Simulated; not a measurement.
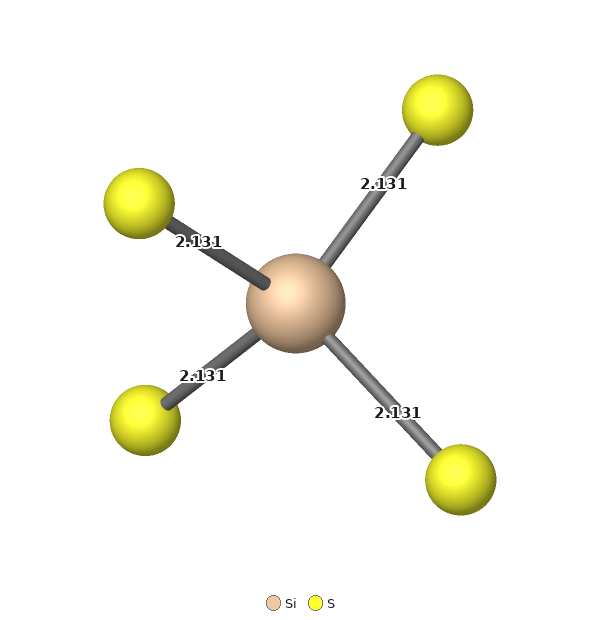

The surroundings of site Si1 (at 0.000, 0.500, 0.250) in SiS2 (I-42d), with bond lengths in Å.

The cell is taken from a calculation's input that goes back to an entry of the Crystallography Open Database (an earlier step may have relaxed or displaced it).

```
CELL_PARAMETERS angstrom
5.42000 0.00000 0.00000
0.00000 5.42000 0.00000
0.00000 0.00000 8.71800
ATOMIC_POSITIONS crystal
Si 0.00000 0.50000 0.25000
Si 0.50000 0.50000 0.50000
S 0.25000 0.27280 0.37500
S 0.27280 0.75000 0.62500
S 0.75000 0.72720 0.37500
S 0.72720 0.25000 0.62500
Si 0.50000 0.00000 0.75000
Si 0.00000 0.00000 0.00000
S 0.75000 0.77280 0.87500
S 0.77280 0.25000 0.12500
S 0.25000 0.22720 0.87500
S 0.22720 0.75000 0.12500
```

Bond valence s = exp((R0 − d)/b), R0 fitted to published crystal structures with b = 0.37 Å; R0 in Å: Si4+–S 2.116.

### Calculate the bond-valence sum of Si1 from the bonds drawn.

4 × 0.960 = 3.84 v.u., against a formal valence of 4: underbonded (bonds long for this ion) by 0.16.

### And over the whole structure?

| site | x, y, z | formal valence | bond-valence sum | difference |
| --- | --- | --- | --- | --- |
| Si1 | 0.000, 0.500, 0.250 | +4 | 3.90 | -0.10 |
| S1 | 0.250, 0.273, 0.375 | −2 | 1.95 | -0.05 |

These sums include all anions within 5 Å. The global instability index (root mean square of the differences over all atoms) is 0.07 v.u.: little strain. The cell was not relaxed for this table, and a volume that is off by a few per cent shifts all sums together.

Time and hardware: the PBEsol single point behind this (18 atoms in its input) took 3 s (wall time) on 4 threads (processor not recorded). Launch command: `dft run input.yaml --threads 4 --pin off --max-ram 5120MiB --backend cpu --events-out ev --progress --plain --runs-dir out`. The program was a development build.
